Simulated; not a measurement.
System: Rh2Se3.

```
Rh Se
1.0
     8.99759    0.00000    0.00000
     0.00000    6.38145    0.00000
     0.00000    0.00000    6.48782
Rh Se
8 12
Direct
  0.10775 0.74769 0.53279
  0.39225 0.75231 0.03279
  0.60775 0.75231 0.46721
  0.89225 0.74769 0.96721
  0.89225 0.25231 0.46721
  0.60775 0.24769 0.96721
  0.39225 0.24769 0.53279
  0.10775 0.25231 0.03279
  0.15126 0.60990 0.89489
  0.34874 0.89010 0.39489
  0.65126 0.89010 0.10511
  0.84874 0.60990 0.60511
  0.84874 0.39010 0.10511
  0.65126 0.10990 0.60511
  0.34874 0.10990 0.89489
  0.15126 0.39010 0.39489
  0.00000 0.04505 0.75000
  0.50000 0.45495 0.25000
  0.00000 0.95495 0.25000
  0.50000 0.54505 0.75000
```

Space group Pbcn; a structure from a database of computed crystals, not necessarily the ambient phase; started from the database_60 prototype, which need not be the ambient phase; computed without spin polarisation.

Computed with DFT PBE, scalar-relativistic, plane waves, PAW.

Q: What will maps of the valence pseudo-density and electron localisation function show?

A: Rh–Se (2.52 Å): the density is about 0.5 e/Å³ at the midpoint; the ELF is about 0.40 at the midpoint.

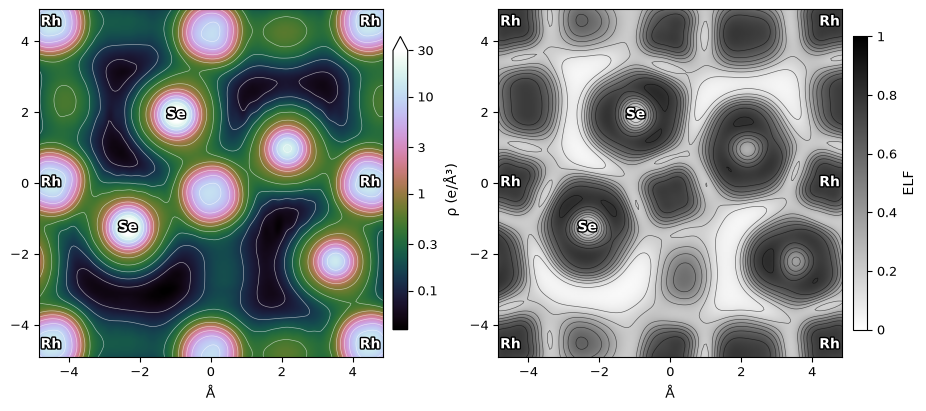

Computed valence pseudo-density and electron localisation function on the (011̄) plane of the conventional cell, in this order. Atoms just off the plane (Rh, 0.3 Å away and Se, 0.3 Å away) can leave unmarked features too.

In a PAW calculation such maps are meaningful between the atoms, not at the nuclei.

The PBE cell relaxation behind this (20 atoms in its input) took 7.2 min on 4 threads of Arm Neoverse V1, with a peak memory of 3.3 GiB. The command was `dft run input.yaml --threads 4 --pin off --max-ram 10240MiB --backend cpu --events-out ev --progress --plain --runs-dir out`. The host was shared, and the program was a development build.
